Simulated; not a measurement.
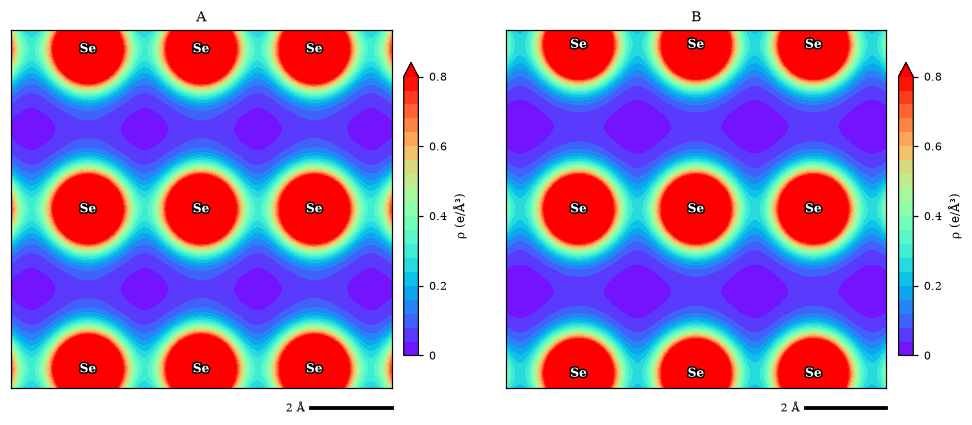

Se. The valence electron density of two cells that differ in size and shape, on the (011) plane of each (indices in the axes of the calculation cell), at one length scale and on one colour scale: B has 24.6 Å³ an atom and A 22.0.

Theory: DFT PBE, scalar-relativistic, plane waves, PAW.

The density is the valence pseudo-density of a PAW calculation; it isn't the true density close to the nuclei.

> What does the compression do to the bonding and the properties?

From the larger cell to the smaller, the shortest Se–Se contact goes from 2.91 to 2.80 Å, and the density at its midpoint from 0.26 to 0.31 e/Å³; the pressure goes from −4.8 to 2.1 GPa.

Cost: of two timed runs behind this (PBE single point), the shorter needed 4.8 s of wall time and the longer 7.5 s, on one thread (processor not recorded). The program was a development build.
